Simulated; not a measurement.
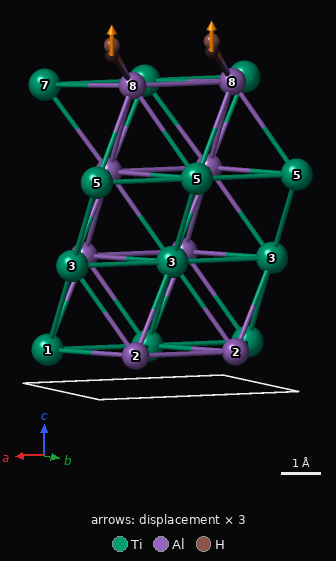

This is a constrained relaxation of a slab of composition Ti4Al4H (cut from the P4/mmm phase). The starting structure is drawn faded, the final one solid; orange arrows show the displacements, magnified 3 times.

A ball-and-stick model of the 2 × 1 repeat of the cell, outlined in the plane, without the vacuum, seen from a free direction.

Case: H over the place (2/6, 1/6) of the surface cell, its height relaxed. The slab is the (1 0 1) face of TiAl with H on it. 8 atoms are held fixed.

Theory: DFT PBEsol, scalar-relativistic, plane waves, PAW. (plane-wave cutoff 420 eV; k-point mesh 10 × 6 × 1; occupations gaussian; smearing width 0.1 eV; no spin polarisation; dipole correction; atoms relaxed in a fixed cell; force threshold 0.02 eV/Å; at most 25 steps)

Question: Describe the change and its energy.

Answer: The H atom moves most: 0.27 Å along the normal (+c). Al and Ti stay in place. The cell doesn't change. Among the contacts that change: Al–H 1.521 → 1.691 Å, H–Ti 1.988 → 2.138 Å. Among the angles between lasting bonds that change: Ti–H–Al 107.1° → 94.9°. Over 3 geometry steps the energy falls by 0.191 eV per cell of the calculation. Largest force component left free by the constraints: 1.5 eV/Å at the start, 0.0013 eV/Å at the end. The run took 96 s on 1 thread of Intel(R) Xeon(R) 6975P-C (Granite Rapids), with other jobs on the host, peak memory 0.74 GiB.

Limits of the set-up: the periodic images lie only 2.8 Å apart, so the values are limited by the cell's size.
